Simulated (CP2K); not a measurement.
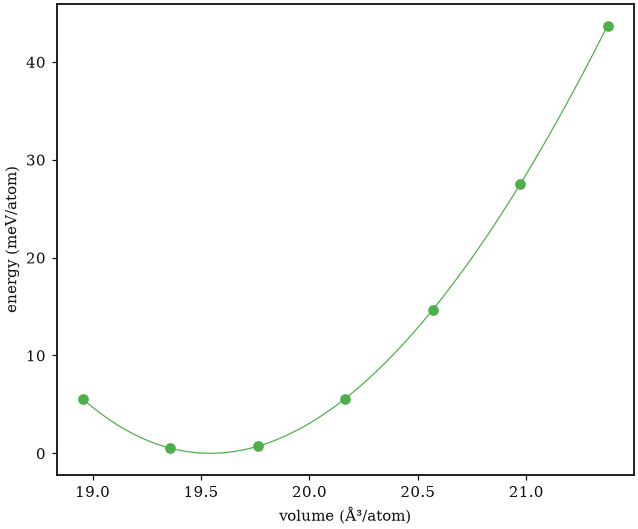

The picture above shows the energy against volume.

Calculation (CP2K 2026.2): DFT in Gaussian orbitals with a plane-wave density, no spin polarisation; energies at scaled volumes of the given cell, shape and fractions fixed, counted from the fit's minimum, third-order Birch-Murnaghan fit. Level: LDA.

**For which of these solids was it computed?**
A. Si, Fd-3m (No. 227)
B. InTe, Fm-3m (No. 225)
C. CdSe, F-43m (No. 216)

A, Si: energy from 0.53 meV/atom to 43.71 meV/atom, V0 19.54 Å³/atom, B0 95.4 GPa. The others give: InTe, energy from 0.00 meV/atom to 26.41 meV/atom, V0 28.64 Å³/atom, B0 52.1 GPa; CdSe, energy from 0.22 meV/atom to 57.69 meV/atom, V0 27.39 Å³/atom, B0 58.1 GPa.

Run times: 3 timed runs behind this (LDA equation of state) took 2.3 to 5.6 min of wall time each, on one thread of Arm Neoverse V1 or Intel Xeon Platinum 8488C (Sapphire Rapids). Shared hosts.
